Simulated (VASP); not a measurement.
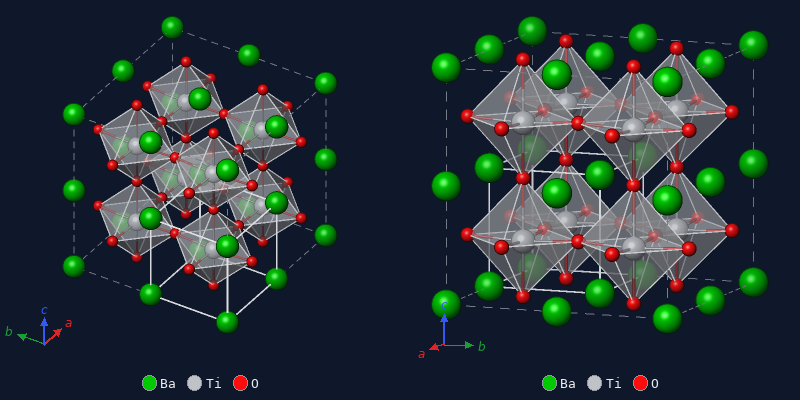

Polyhedra are drawn about Ti (bonds: O–Ti below 2.4 Å); other atoms are plain spheres. Two views of the same piece.

The compound is BaTiO₃ (space group P4mm, No. 99), taken as the end point of a relaxation with VASP Kohn-Sham DFT of a periodic cell, LDA, VASP PAW LDA potentials, recommended in VASP.

Sharing among the drawn polyhedra:

```
site       polyhedron  corner-sharing neighbours  edge-sharing  face-sharing   bond (Å)
  Ti  TiO6 octahedron                          6             0             0  1.87–2.12
```

They form a three-dimensional framework of corner-sharing octahedra.

Timing: the LDA cell relaxation behind this (5 atoms in its input) took 4.4 min (wall time) on one MPI rank of Intel Xeon Platinum 8488C (Sapphire Rapids). The host was shared with other jobs, which can slow a run.
